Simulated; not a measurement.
Na₃Bi

```cif
data_structure
_symmetry_space_group_name_H-M 'P 1'
_symmetry_Int_Tables_number 1
_cell_length_a 5.4766
_cell_length_b 5.4766
_cell_length_c 9.7473
_cell_angle_alpha 90.000
_cell_angle_beta 90.000
_cell_angle_gamma 120.000
_cell_volume 253.18
loop_
_atom_site_label
_atom_site_type_symbol
_atom_site_fract_x
_atom_site_fract_y
_atom_site_fract_z
_atom_site_occupancy
Na1 Na 0.00000 0.00000 0.25000 1
Na2 Na 0.00000 0.00000 0.75000 1
Na3 Na 0.33333 0.66667 0.58246 1
Na4 Na 0.66667 0.33333 0.08246 1
Na5 Na 0.33333 0.66667 0.91754 1
Na6 Na 0.66667 0.33333 0.41754 1
Bi1 Bi 0.33333 0.66667 0.25000 1
Bi2 Bi 0.66667 0.33333 0.75000 1
```

Space group P6₃/mmc.

Level of theory: DFT PBE, scalar-relativistic, plane waves, PAW.

Predict the valence pseudo-density and electron localisation function between the atoms.

Answer. Na–Bi (3.16 Å): ρ is about 0.15 e/Å³ halfway, with its minimum of 0.08 e/Å³ about 1.2 Å from Na; the ELF reaches about 0.60 near the midpoint.
Na–Bi (3.24 Å): ρ is about 0.14 e/Å³ halfway; the ELF reaches about 0.60 near the midpoint.
Na–Bi (3.56 Å): the density is about 0.1 e/Å³ at the midpoint, with its minimum of 0.05 e/Å³ about 1.3 Å from Na; the ELF peaks at about 0.60 in the valence shell of Bi, 1.6 Å from its nucleus, and is about 0.60 at the midpoint.

Does the calculation give a band gap?

Answer. It has no gap at the Fermi level at this level of theory.

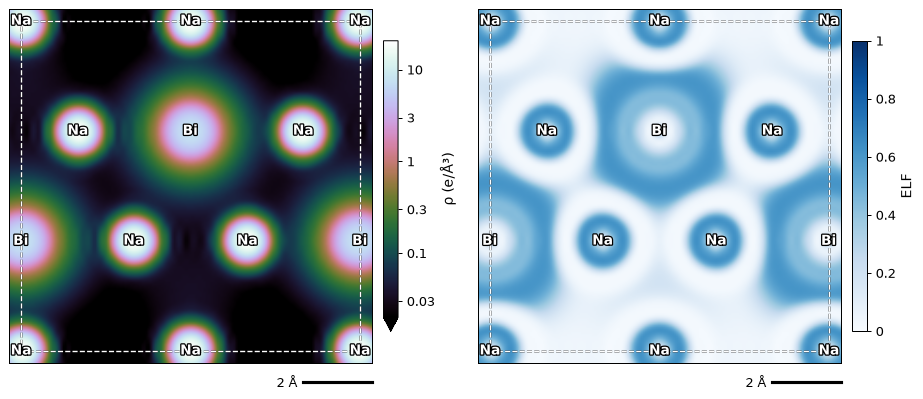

Computed valence pseudo-density and electron localisation function on the (110) plane of the conventional cell, in this order. 

In a PAW calculation such maps are meaningful between the atoms, not at the nuclei.

Timing: the PBE single point behind this (8 atoms in its input) needed 25 s of wall time on one thread of Intel Xeon Platinum 8375C (Ice Lake). Command: `dft run input.yaml --threads 1 --pin off --max-ram 2560MiB --backend cpu --events-out ev --progress --plain --runs-dir out`. The host was shared, and the program was a development build.
